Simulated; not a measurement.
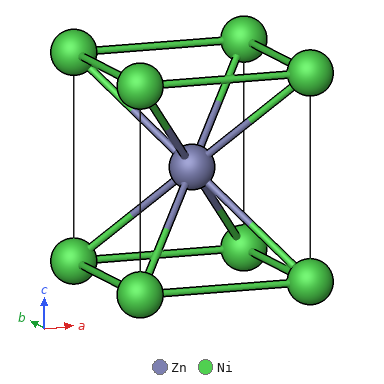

System: ZnNi, space group P4/mmm (No. 123). The picture shows the cell.

Structure:
```yaml
crystal:
  lattice:
    - [2.75418, 0.00000, 0.00000]
    - [0.00000, 2.75418, 0.00000]
    - [0.00000, 0.00000, 3.21400]
  atoms:
    - { symbol: Zn, position: [0.50000, 0.50000, 0.50000] }
    - { symbol: Ni, position: [0.00000, 0.00000, 0.00000] }
```

Calculation: all atoms of one element of a crystal moved along a line, all else fixed, by plane-wave density functional theory with PAW datasets, free energies less that of the undisturbed cell, pressure positive in compression; scalar-relativistic. Level: r2SCAN, no spin polarisation.

```json
{"setting": "wave cutoff", "value": "500 eV"}
{"setting": "k mesh", "value": "18×18×14"}
{"setting": "occupations", "value": "Gaussian"}
{"setting": "smearing width", "value": "0.15 eV"}
{"setting": "k shift", "value": "(0, 0, 0) (mesh steps)"}
{"setting": "start", "value": "as given"}
{"setting": "moved element", "value": "Zn"}
{"setting": "direction", "value": "(-0.5454, -0.5454, -0.6365) (Cartesian unit vector)"}
```

What does the calculation give for the energy change, force along the direction (sum over moved atoms) and pressure against displacement? The displacement takes the values −0.100, −0.050, 0.000, 0.075 Å.

The energy rises on both sides of the starting structure, which is therefore the lowest of these points. The energy change is 0.0272 eV/cell at displacement −0.100 Å and 0.0152 eV/cell at 0.075 Å; the lowest computed point is at displacement 0.000 Å (0.0000 eV/cell). The force along the direction (sum over moved atoms) falls from 0.5514 eV/Å at displacement −0.100 Å to −0.4090 eV/Å at 0.075 Å, and changes sign near 0.000 Å. The pressure goes from −7.249 GPa at displacement −0.100 Å to −7.546 GPa at 0.075 Å, not monotonically, with a low of −7.926 GPa at 0.000 Å.

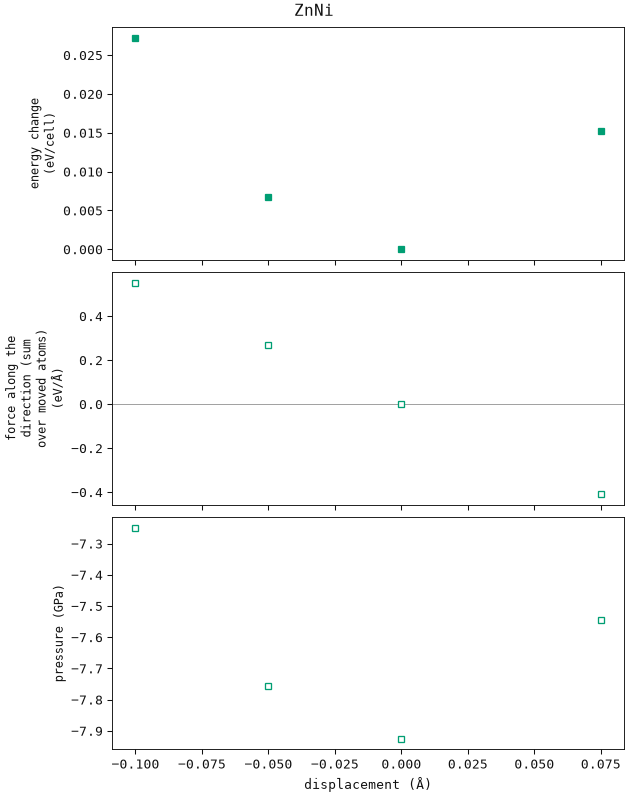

Note: no spin polarisation, a magnetic state may lie lower; reference crystal is not relaxed.

Time and hardware: 4 of the runs behind this (r2SCAN single point; inputs of 2 atoms) took 39 s to 2.2 min of wall time each, on one thread of Arm Neoverse V1 or Arm Neoverse V2. Launch command: `dft run input.yaml --threads 1 --pin off --max-ram 2560MiB --backend cpu --events-out ev --progress --plain --runs-dir out`. The hosts were shared with other jobs. The program was a development build.
